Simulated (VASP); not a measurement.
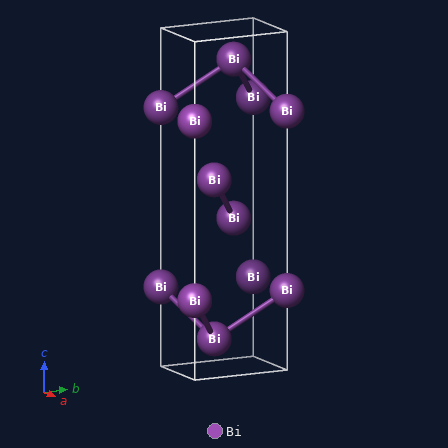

System: Bi, space group R-3m (No. 166). The picture shows the conventional cell.

Input of the run:
```
ALGO = Normal
EDIFF = 1E-6
ENCUT = 520
GGA = PS
ISIF = 2
ISMEAR = 0
LASPH = True
LCHARG = False
LREAL = False
LWAVE = False
NELM = 100
PREC = Accurate
SIGMA = 0.02
```

Run as:
```bash
cat potpaw_PBE.64/Bi_d/POTCAR > POTCAR
mpirun -np 1 vasp_std > vasp.out
```

Computed with VASP 6.6.1: plane-wave DFT, no spin polarisation; energies at scaled volumes of the given cell, shape and fractions fixed, counted from the fit's minimum, third-order Birch-Murnaghan fit. Level: PBEsol.

| setting | value |
| --- | --- |
| k mesh | 6×6×6 |
| occupations | Gaussian |
| smearing width | 0.02 eV |
| potentials | VASP PAW PBE potentials, recommended |
| wave cutoff | 520 eV |

Predict the energy and pressure against volume. The volume takes the values 33.29, 33.98, 34.67, 35.37, 36.06 Å³/atom.

A third-order Birch–Murnaghan fit gives V0 = 34.71 Å³/atom, B0 = 50.4 GPa and B′ = 4.5. The energy is 9.98 meV/atom at volume 33.29 Å³/atom and 7.66 meV/atom at 36.06 Å³/atom; the lowest computed point is at volume 34.67 Å³/atom (0.00 meV/atom), and no other minimum shows. The pressure falls from 2.26 GPa at volume 33.29 Å³/atom to −1.83 GPa at 36.06 Å³/atom, and changes sign near 34.65 Å³/atom.

| volume (Å³/atom) | energy (meV/atom) | pressure (GPa) |
| --- | --- | --- |
| 33.29 | 9.98 | 2.26 |
| 33.98 | 2.55 | 1.04 |
| 34.67 | 0.00 | −0.03 |
| 35.37 | 1.87 | −0.98 |
| 36.06 | 7.66 | −1.83 |

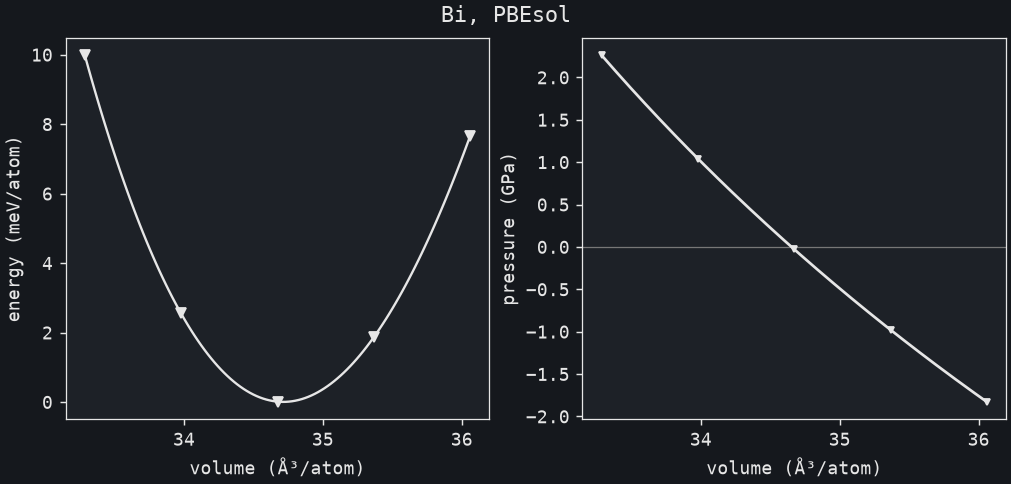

Caveats: spin-orbit coupling left out, heavy elements; the atomic fractions, and in a volume scan the shape, are frozen while scaling, which makes layered, chain and framework solids too stiff.

Cost: 6 timed runs behind this (PBEsol equation of state; inputs of 2 atoms) took 24 s to 2.1 min of wall time each (median 26 s), on one MPI rank of Intel Xeon Platinum 8259CL (Skylake/Cascade Lake). The hosts were shared with other jobs.
